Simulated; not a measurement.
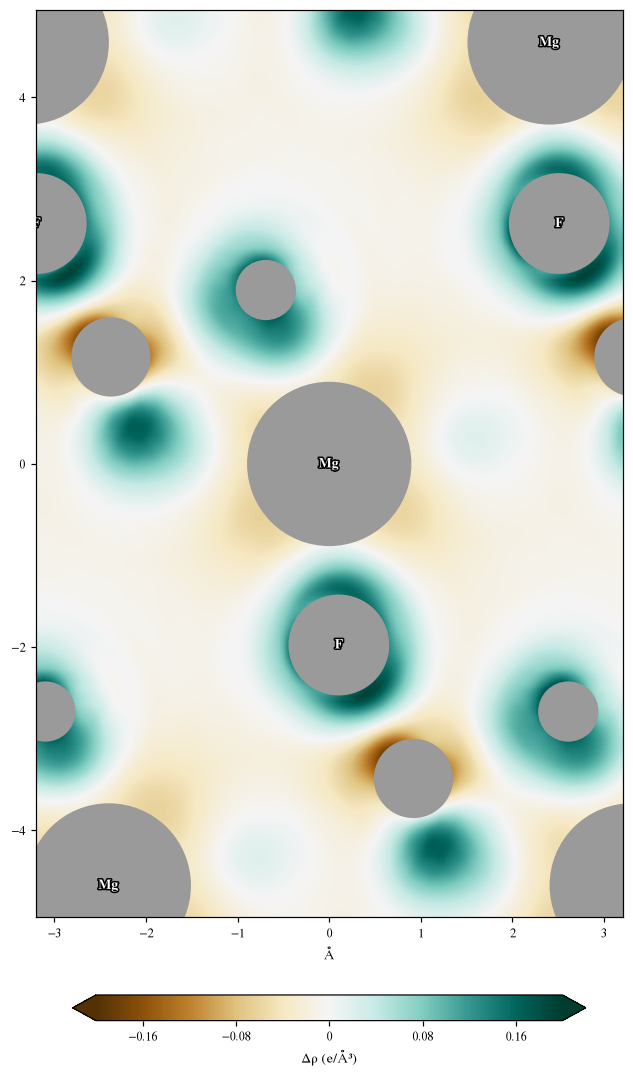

The picture shows: MgCrF6. Deformation density (self-consistent density less superposed neutral spherical atoms): a map on the (111) plane of the conventional cell, with grey discs over the atomic cores. Cores are masked to 0.9 Å (Mg), 0.9 Å (Cr) and 0.6 Å (F).

Space group P1; not relaxed (largest force 0.4 eV/Å); spin-polarised. Net moment 2.0 μB in the 8-atom cell of the calculation; other magnetic orders weren't tried. Effective Hubbard U: 3.7 eV on Cr d. The cell comes from a database of computed structures, not from a measurement.

Level of theory: DFT PBE+U, scalar-relativistic, plane waves, PAW.

Core electrons are frozen (PAW), so the fields are smoothed inside the atomic spheres.

Q: What does the deformation density say about the bonding?

A: Cr–F (1.84 Å): Δρ is +0.05 e/Å³ at the midpoint (inside or at the edge of a masked core, so read it with care) (this contact isn't in the plane drawn).
- F–Mg (1.96 Å): Δρ is +0.04 e/Å³ at the midpoint (close to a masked core, so read it with care).
- Cr–Mg (2.76 Å): Δρ is −0.03 e/Å³ at the midpoint (this contact isn't in the plane drawn).
- Over the whole cell, outside the masked cores, the largest gain, 0.25 e/Å³, lies 0.7 Å from a fluorine nucleus and 1.2 Å from a chromium one, and the largest loss lies at the edge of the masked core of Cr.
- In all about 0.23 e an atom is rearranged against the free atoms.
- Bader charges: Mg +1.78, Cr +2.28 and F −0.72 to −0.63 e.

Cost of the run: 14 min on 2 threads of AMD EPYC (Zen 3), with other jobs on the host, peak memory 2.6 GiB.
